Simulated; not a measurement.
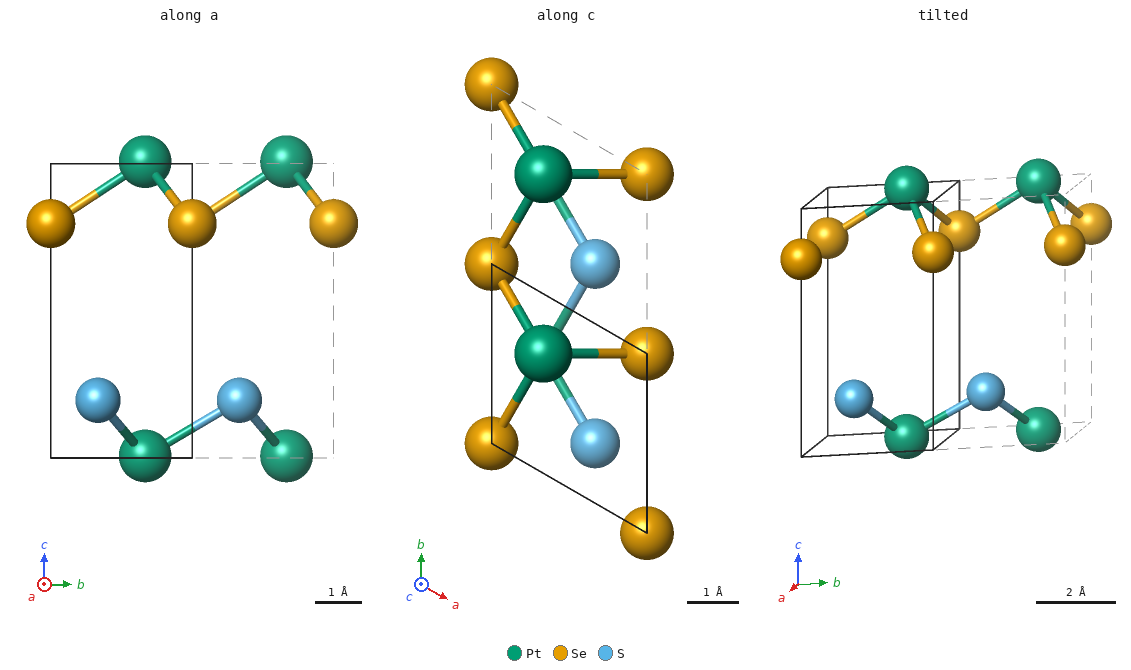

We look at a ball-and-stick model of the crystal along the a axis, along the c axis and slightly off an axis. The structure is repeated 1×2×1 times; solid lines mark one conventional unit cell.

The structure is one of PtSeS. It belongs to space group P3m1 (No. 156) and has a primitive hexagonal lattice. The cell has 3 atoms, namely 1 Pt, 1 Se, 1 S. Pt is surrounded by three Se and three S in a distorted octahedral arrangement (about 2.5 Å to Se, 2.4 Å to S). Around each Se lie three Pt in a trigonal pyramidal arrangement at about 2.5 Å. The neighbours of S are three Pt in a trigonal pyramidal arrangement at about 2.4 Å. The contacts within bonding distance build PtSeS layers parallel to (001).

Origin of the cell: a structure listed in the Materials Project. Later steps of the study changed the cell or its atoms. It was set up as input for a calculation with the program.

The PBE cell relaxation behind this (3 atoms in its input) was stopped at its time limit after 97 s of wall time on one thread (processor not recorded). The program was a development build.
